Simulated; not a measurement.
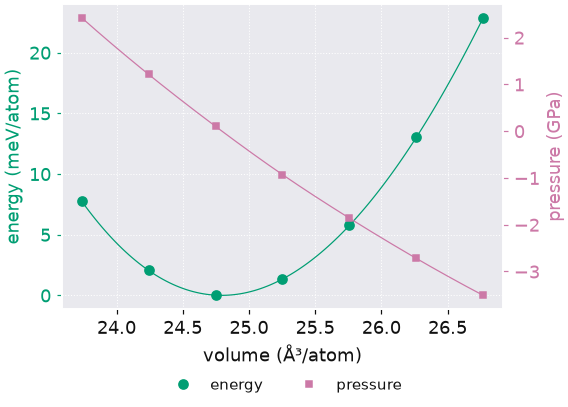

The plot gives the computed energy and pressure against volume for Sc, space group P4/nmm (No. 129).

Starting cell:
```yaml
crystal:
  lattice:
    - [5.42268, 0.00000, 0.00000]
    - [0.00000, 5.42268, 0.00000]
    - [0.00000, 0.00000, 3.43521]
  atoms:
    - { symbol: Sc, position: [0.00000, 0.50000, 0.46734] }
    - { symbol: Sc, position: [0.50000, 0.00000, 0.53266] }
    - { symbol: Sc, position: [0.00000, 0.00000, 0.00000] }
    - { symbol: Sc, position: [0.50000, 0.50000, 0.00000] }
```

Computed with an electronic-structure code: plane-wave DFT, no spin polarisation; energies at scaled volumes of the given cell, shape and fractions fixed, counted from the fit's minimum, third-order Birch-Murnaghan fit. Level: PBE.

k mesh 5×5×8; occupations Fermi–Dirac; smearing width 0.05 eV; potentials built-in PAW; wave cutoff 420 eV; density cutoff 1680 eV.

Q: What equilibrium volume and bulk modulus follow from the curve?

A: A third-order Birch–Murnaghan fit gives V0 = 24.79 Å³/atom, B0 = 51.9 GPa and B′ = 3.2.

Q: What does the pressure do across the range?

A: It falls from 2.42 GPa at volume 23.74 Å³/atom to −3.51 GPa at 26.77 Å³/atom, and changes sign near 24.80 Å³/atom.

Limits of the calculation: the atomic fractions, and in a volume scan the shape, are frozen while scaling, which makes layered, chain and framework solids too stiff.

The PBE equation of state behind this (4 atoms in its input) took 25 s (wall time) on 2 threads of Intel Xeon at 2.7 GHz. The host was shared with other jobs. The program was a development build.
